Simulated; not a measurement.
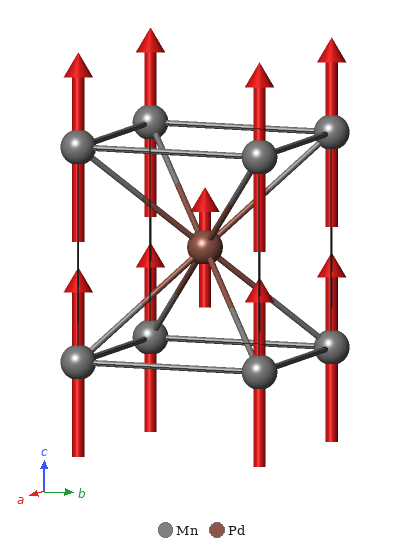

The figure gives a ball-and-stick picture of the atoms, viewed slightly off an axis. The outline marks the simulation cell. Arrows are the site magnetic moments above 0.25 μB; longer means larger, and red and blue are up and down (without spin-orbit coupling the axis itself is arbitrary).

This is the state reached for MnPd. Run with DFT PBE, scalar-relativistic, plane waves, PAW and these settings: an energy cutoff of 420 eV, 14×14×12 k-mesh, Gaussian smearing of 0.1 eV, collinear spins.

**Which kind of magnetic order is this?**

Ferromagnetic (within this cell). Site moments: 1 Mn +3.9 μB and 1 Pd +0.4 μB. The net spin moment of the whole cell is 4.4 μB.

The starting point was a structure listed in the Materials Project. Earlier steps of the study may have refined or changed the cell and positions. It went into a calculation with the program.

Run time: a run of the PBE single point behind this (2 atoms in its input) needed 18 s (wall time) on one thread (processor not recorded). The program was a development build.
